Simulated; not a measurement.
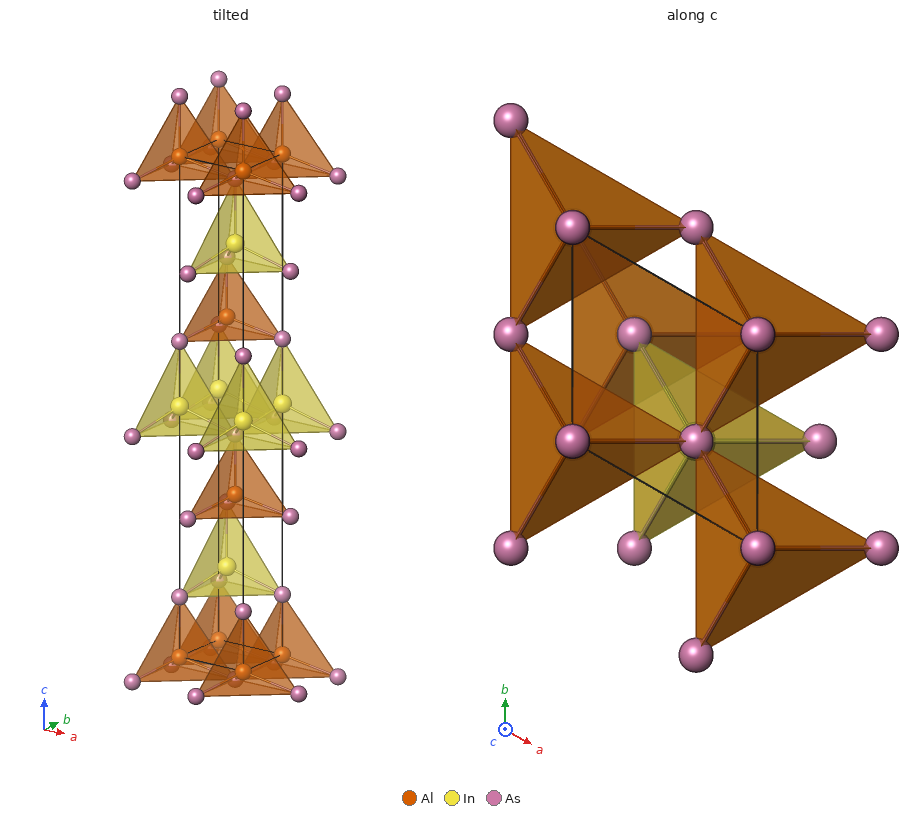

A polyhedral rendering, viewed slightly off an axis and along the c axis. The edges of the conventional unit cell are marked. Some neighbours outside the box are added.

AlInAs2, space group R3m (No. 160), a = 4.16 Å, b = 4.16 Å, c = 20.38 Å, α = 90.00°, β = 90.00°, γ = 120.00°.

Results below were computed with DFT PBEsol, scalar-relativistic, plane waves, PAW; the settings were plane waves up to 420 eV, k-points about 0.14 Å⁻¹ apart, Gaussian smearing of 0.01 eV, no spin polarisation.

> Classify it as metallic or gapped, with the value.

A semiconductor at this level, with a gap of 0.51 eV on the k-mesh (the true edges may lie between mesh points, so the gap can be somewhat smaller).

Origin of the cell: a structure listed in the Materials Project, with elements exchanged, so it need not be a known form of the compound. The final geometry of a relaxation with DFT PBEsol, scalar-relativistic, plane waves, PAW is shown.

Time and hardware: the PBEsol cell relaxation behind this (4 atoms in its input) took 4.1 min of wall time on one thread of Intel Xeon Platinum 8488C (Sapphire Rapids), with a peak memory of 0.78 GiB. The host was shared, so the time is rough. The program was a development build.
